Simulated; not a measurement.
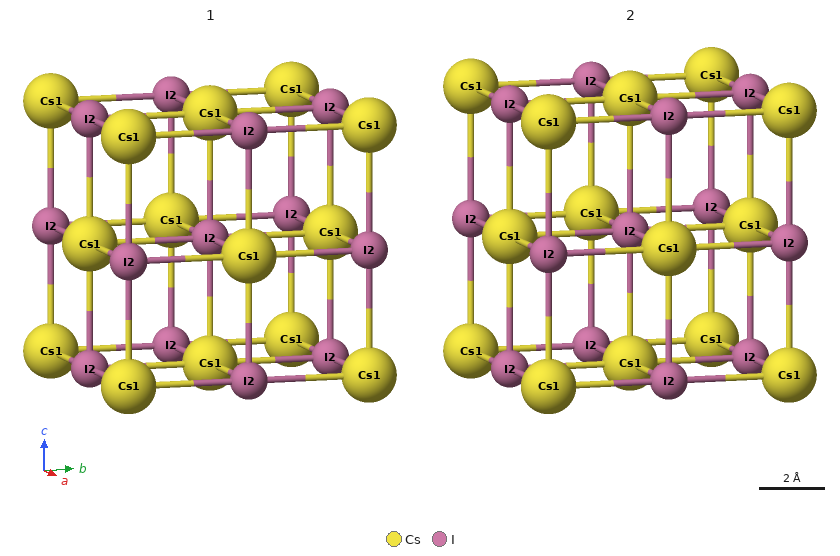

Two geometries of crystalline CsI (built on the database structure type) at its r2SCAN-relaxed geometry: one is the relaxed structure, the other was perturbed away from it. Style: ball-and-stick. Shown: the conventional cell (4 times the calculation's cell), slightly off an axis. Lengths and directions refer to the drawn axes.

All numbers below come from DFT, r2SCAN, plane waves, PAW. (plane-wave cutoff 500 eV; k-point mesh 6 × 6 × 6; occupations fixed; no spin polarisation)

Question: Which is the distorted one, and what does the distortion cost?

Answer: Structure 2 is the perturbed one. The cell is strained by +5.8 % along c and none across it (volume +5.8 %). The atoms were relaxed with r2SCAN under that strain, and this is a single point on that geometry. Near-neighbour distances before and after: Cs–I 3.893 → 3.893 to 4.120 Å. The space group (tolerance 0.01 Å) goes from Fm-3m (No. 225) to I4/mmm (No. 139). The energy rises by 11.2 meV per atom. Pressure: 0.0 GPa before, −0.4 GPa after. The principal stresses (compression positive) are −0.9 GPa along c and −0.1 GPa across it. All forces vanish by symmetry. The band gap: 4.48 eV before, 4.33 eV after.

Timing: of two timed runs behind this (r2SCAN single point; inputs of 2 atoms), the shorter took 1.9 s of wall time and the longer 2.9 s, on 4 threads of Arm Neoverse V2. Launch command: `dft run input.yaml --threads 4 --pin off --max-ram 4608MiB --backend cpu --events-out ev --progress --plain --runs-dir out`. The hosts were shared, and the program was a development build.
